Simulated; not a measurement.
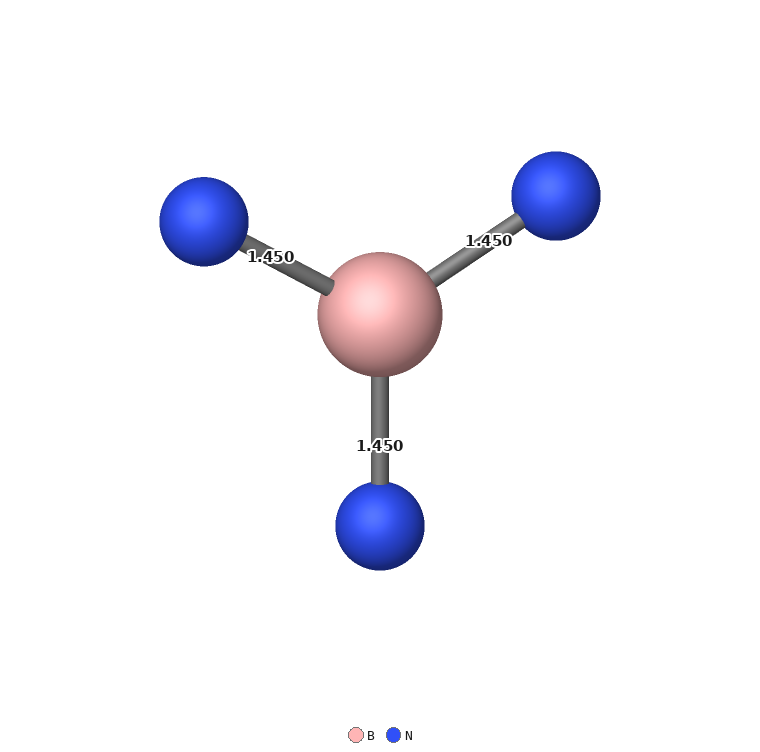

The surroundings of site B1 (at 0.000, 0.000, 0.500) in BN in space group P-6m2, with bond lengths in Å.

The cell is taken from coordinates from a relaxation with the program, DFT, PAW plane waves, pbe, spin-orbit.

```yaml
crystal:
  lattice:
    - [2.51218, 0.00000, 0.00000]
    - [-1.25609, 2.17561, 0.00000]
    - [0.00000, 0.00000, 8.34584]
  atoms:
    - { symbol: B, position: [0.00000, 0.00000, 0.50000] }
    - { symbol: B, position: [0.33333, 0.66667, 0.00000] }
    - { symbol: N, position: [0.00000, 0.00000, 0.00000] }
    - { symbol: N, position: [0.66667, 0.33333, 0.50000] }
```

Bond valence s = exp((R0 − d)/b), R0 fitted to published crystal structures with b = 0.37 Å; R0 in Å: B3+–N 1.483.

> Calculate the bond-valence sum of B1 from the bonds drawn.

3 × 1.093 = 3.28 v.u., against a formal valence of 3: overbonded (bonds short for this ion) by 0.28.

> And over the whole structure?

```tsv
site	x, y, z	formal valence	bond-valence sum	difference
B1	0.000, 0.000, 0.500	+3	3.35	0.35
B2	0.333, 0.667, 0.000	+3	3.35	0.35
N1	0.000, 0.000, 0.000	−3	3.35	0.35
N2	0.667, 0.333, 0.500	−3	3.35	0.35
```

These sums include all anions within 5 Å. The global instability index (root mean square of the differences over all atoms) is 0.35 v.u.: above 0.2, which by the usual rule of thumb marks a strained structure, or a parameter that doesn't suit the bond. Cells relaxed with PBE tend to have slightly long bonds, which would lower such sums; a cell held at other lengths needn't follow.

The run behind this (4 atoms in its input) took 2.6 min of wall time on 2 threads of Intel Xeon Platinum 8259CL (Skylake/Cascade Lake), with a peak memory of 0.5 GiB. The command was `dft run input.yaml --threads 2 --pin off --max-ram 3584MiB --backend cpu --events-out ev --progress --plain --runs-dir out`. The host was shared, so the time is rough. The program was a development build.
